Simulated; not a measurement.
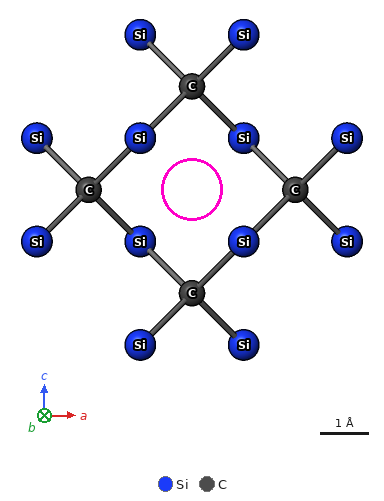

Perfect SiC. A ball-and-stick model of the atoms within 4.6 Å of one point, in a slice 3.4 Å thick across the line of sight, seen along the b axis.

Method: DFT PBE, scalar-relativistic, plane waves, PAW. (plane-wave cutoff 420 eV; k-point mesh 2 × 2 × 2; occupations gaussian; smearing width 0.01 eV; mesh shifted by (0.5, 0.5, 0.5); no spin polarisation) The cell is small and the k-mesh coarse, so the numbers are rough. A uniform background neutralises the charged cell. The axes drawn are those of the host's conventional cell.

An extra fluorine atom is put between the host's atoms (an interstitial) at the ringed place, in charge state −1. The supercell has 32 sites, and the atoms are relaxed at the host's cell.

Predict the relaxed surroundings of the defect.

The F atom starts with 4 Si at 1.90 Å, 6 C at 2.19 Å around its place and ends with 4 Si at 1.91 Å, 6 C at 2.29 Å. Of the host's atoms, a carbon atom moves furthest from its site, by 0.10 Å.

The relaxed defect, seen from the same direction:

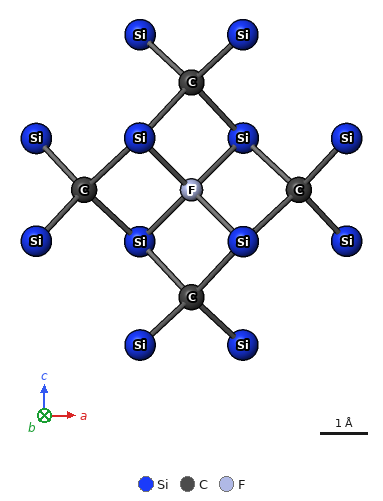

Wall-clock times, where recorded: PBE single point (32 atoms), 2.5 s; PBE relaxation (33 atoms), 13 s. They ran on 4 threads of Arm Neoverse V1. This isn't a like-for-like benchmark. The machines were shared with other jobs. The program was a development build.
